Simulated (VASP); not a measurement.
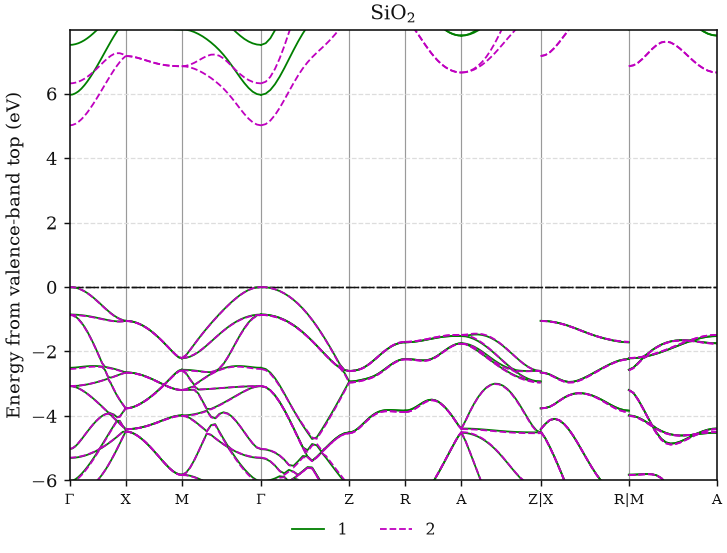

Band structures of rutile-type SiO₂, space group P4_2/mnm, 6 atoms in the cell (a = 4.233 Å, c = 2.693 Å (tetragonal axes)), by two methods on the same cell. Each is counted from its own valence-band top.

Question: Which curve is which? The methods: LDA, r2SCAN.

Answer: 1 is r2SCAN; 2 is LDA. r2SCAN gives a gap of 5.96 eV along the path and LDA gives a gap of 5.01 eV along the path.

Settings. r2SCAN: VASP PAW PBE potentials, release 64 (Si, O), no spin polarisation, no spin-orbit coupling, 6×6×10 k mesh, 520 eV cutoff, Gaussian smearing of 0.02 eV (VASP). LDA: VASP PAW LDA potentials, release 64 (Si, O), no spin polarisation, no spin-orbit coupling, 6×6×10 k mesh, 520 eV cutoff, Gaussian smearing of 0.02 eV (VASP 6.6.1).

LDA, GGA and most meta-GGA functionals understate gaps. The usual form of SiO2 is α-quartz. r2SCAN: the PAW data sets were made with another functional. The cell is at −9 GPa in r2SCAN.

Wall-clock times with 6 atoms in the input: LDA band structure, 22 s; r2SCAN band structure, 64 s. They ran on 2 MPI ranks of Intel Xeon 6975P-C (Granite Rapids). Launch command: `mpirun -np 2 vasp_std > vasp.out`. Each time covers all that its run computed. The hosts were shared with other jobs.
